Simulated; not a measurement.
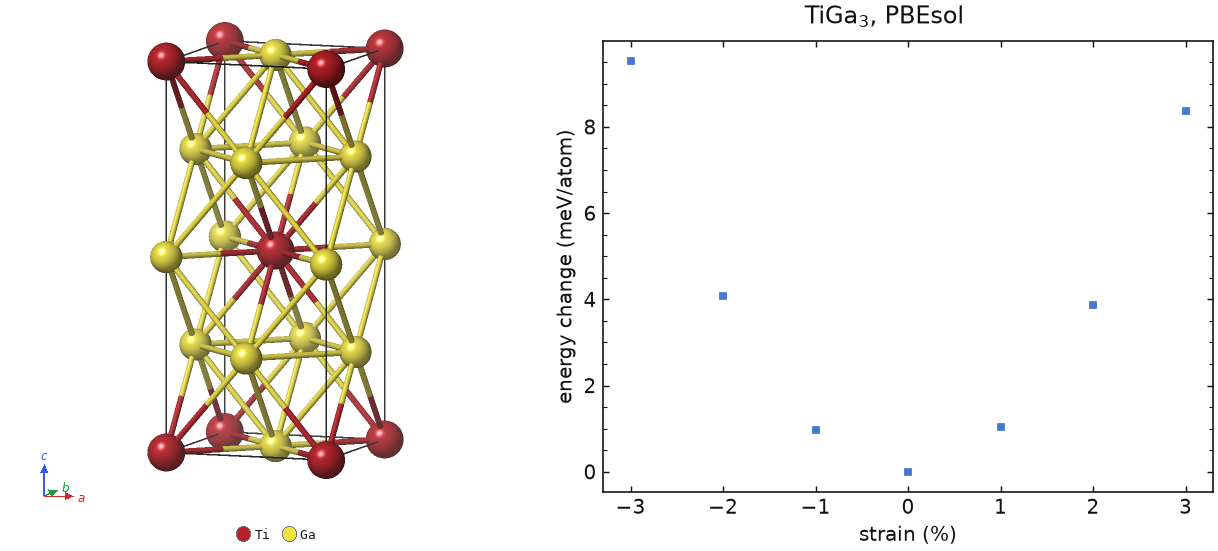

Plotted: energy change against strain for TiGa₃, space group I4/mmm (No. 139). The cell is drawn beside the plot.

Structure:
```xyz
8
Lattice="3.7456 0.0000 0.0000 0.0000 3.7456 0.0000 0.0000 0.0000 8.6764" Properties=species:S:1:pos:R:3 pbc="T T T"
Ti    0.0000    0.0000    0.0000
Ti    1.8728    1.8728    4.3382
Ga    1.8728    1.8728    0.0000
Ga    0.0000    1.8728    2.1691
Ga    1.8728    0.0000    2.1691
Ga    0.0000    0.0000    4.3382
Ga    1.8728    0.0000    6.5073
Ga    0.0000    1.8728    6.5073
```

Computed with an electronic-structure code: energy, stress and cell of a relaxed crystal along a series of strains, atoms and what the cell freedom names relaxed within the symmetry; plane waves with PAW datasets, Γ-centred k mesh; energies extrapolated to zero smearing. Level: PBEsol, no spin polarisation.

```tsv
setting	value
wave cutoff	420 eV
k mesh	10×10×4
occupations	Gaussian
smearing width	0.1 eV
strain kind	stretch along c with a and b held
cell freedom	cell held, only c stretched
```

**Does the undistorted structure sit at the bottom of the curve?**

Yes: the energy rises on both sides of the starting structure, which is therefore a minimum along this path.

**Is there a gap?**

No, the levels on the k mesh show a metal at every point.

Timing: 7 timed runs behind this (PBEsol single point; inputs of 8 atoms) took 21 to 28 s of wall time each (median 21 s), on one thread of Arm Neoverse V1 or Arm Neoverse V2. Launch command: `dft run input.yaml --threads 1 --pin off --max-ram 2560MiB --backend cpu --events-out ev --progress --plain --runs-dir out`. The hosts were shared, so the times are rough. The program was a development build.
